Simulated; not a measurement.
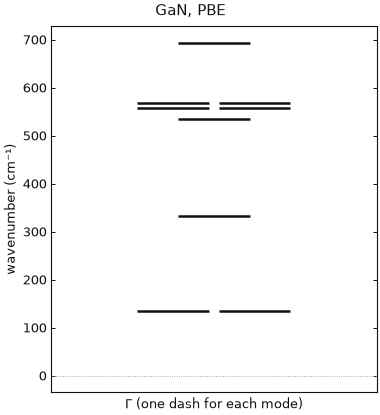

The picture above shows the zone-centre optical phonon frequencies (the three acoustic modes are left out) for GaN, space group P6_3mc (No. 186).

Cell as given: a = 3.173 Å, b = 3.173 Å, c = 5.170 Å, α = 90.00°, β = 90.00°, γ = 120.00°; 4 atoms.

Calculation: harmonic phonon frequencies at the zone centre with atoms at rest in the given cell, without the long-range term of polar modes, the three translations left out, imaginary frequencies are negative; plane waves with PAW datasets, Γ-centred k mesh. Level: PBE, no spin polarisation.

| setting | value |
| --- | --- |
| wave cutoff | 420 eV |
| k mesh | 12×12×6 |
| occupations | fixed |
| pressure | 8 GPa |
| phonon method | linear response |

This calculation gives: highest mode 693.2 cm⁻¹ and lowest optical mode 134.3 cm⁻¹.

Now the cell is compressed by 3.1 % in volume, to 10.92 Å³/atom, with shape and atoms relaxed (pressure 15 GPa against 8). Predict the effect.

The highest mode rises from 693.2 to 722.2 cm⁻¹ (+4.2 %) and the lowest optical mode falls from 134.3 to 132.0 cm⁻¹ (−1.7 %). The shift of the highest mode amounts to a Grüneisen parameter of 1.29.

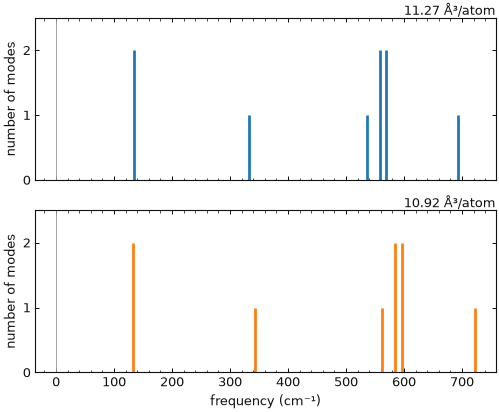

The two results together.

For both, limits of the calculation: response not fully shown to be converged on the k mesh.

Of two timed runs behind this (PBE phonon), the shorter took 95 s of wall time and the longer 1.7 min, on one thread of AMD EPYC 9R45 (Zen 5). Launch command: `dft run input.yaml --threads 1 --pin off --max-ram 3072MiB --backend cpu --events-out ev --progress --plain --runs-dir out`. The hosts were shared with other jobs. The program was a development build.
